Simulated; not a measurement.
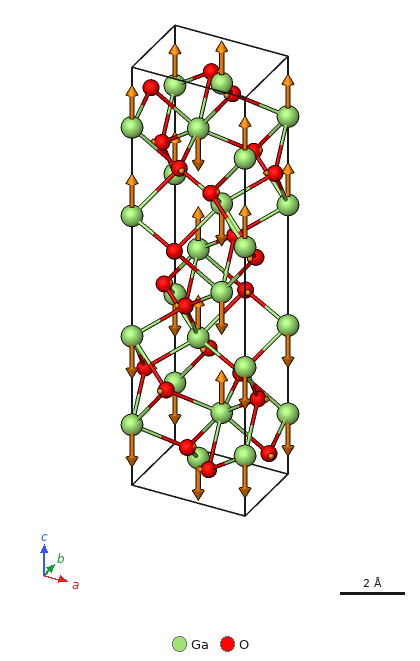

The lowest optical mode of solid Ga$_{2}$O$_{3}$, space group R-3c (No. 167), at the zone centre. The orange arrows are the displacements of the atoms (eigenvector over the root of the mass), of arbitrary overall length and sign. The picture is a ball-and-stick view of the conventional cell (3 times the calculation's cell), seen slightly off an axis. Lengths and directions refer to the drawn axes.

Level of theory: DFT PBE, scalar-relativistic, plane waves, PAW.

The input:
```yaml
crystal:
  lattice:
    - [2.5287245546, 1.4599598023, 4.5410352123]
    - [-2.5287245546, 1.4599598023, 4.5410352123]
    - [0.0, -2.9199196046, 4.5410352123]
  atoms:
    - { symbol: Ga, position: [0.3558687537, 0.3558687537, 0.3558687537] }
    - { symbol: Ga, position: [0.1441312463, 0.1441312463, 0.1441312463] }
    - { symbol: Ga, position: [0.6441312463, 0.6441312463, 0.6441312463] }
    - { symbol: Ga, position: [0.8558687537, 0.8558687537, 0.8558687537] }
    - { symbol: O, position: [0.5531733332, 0.9468266668, 0.25] }
    - { symbol: O, position: [0.25, 0.5531733332, 0.9468266668] }
    - { symbol: O, position: [0.9468266668, 0.25, 0.5531733332] }
    - { symbol: O, position: [0.4468266668, 0.0531733332, 0.75] }
    - { symbol: O, position: [0.75, 0.4468266668, 0.0531733332] }
    - { symbol: O, position: [0.0531733332, 0.75, 0.4468266668] }
basis:
  ecutwfc: 420
kpoints:
  mp_grid: { grid: [6, 6, 6] }
hamiltonian:
  xc: pbe
scf:
  occupations: { method: gaussian, width: 0.05 }
output:
  eigenvalues: true
phonons:
  method: fd
  supercell: [1, 1, 1]
  amplitude: 0.02
  eigenvectors: true
  dielectric: false
```

Launched with:
```bash
dft run input.yaml --threads 2 --pin off --max-ram 5120MiB --backend cpu --events-out ev --progress --plain --runs-dir out
```

Frequencies are those without the non-analytic (LO–TO) term.

Q: Is this crystal at a minimum with respect to the drawn distortion?

A: Yes: this softest mode has a real frequency, and so have all others here. That speaks for this wave vector alone: the rest of the zone isn't judged here. This is the A₂g mode at 143 cm⁻¹, the lowest optical level, silent by symmetry (neither infrared- nor Raman-active). Atoms of one kind move against one another, with no net shift of any sublattice; the kinetic energy is shared as Ga 99 %, O 1 %.

Timing: a run of the PBE phonon calculation behind this took 2.5 min (wall time) on 2 threads of Arm Neoverse V2, with a peak memory of 0.73 GiB. The host was shared, so the time is rough. The program was a development build.
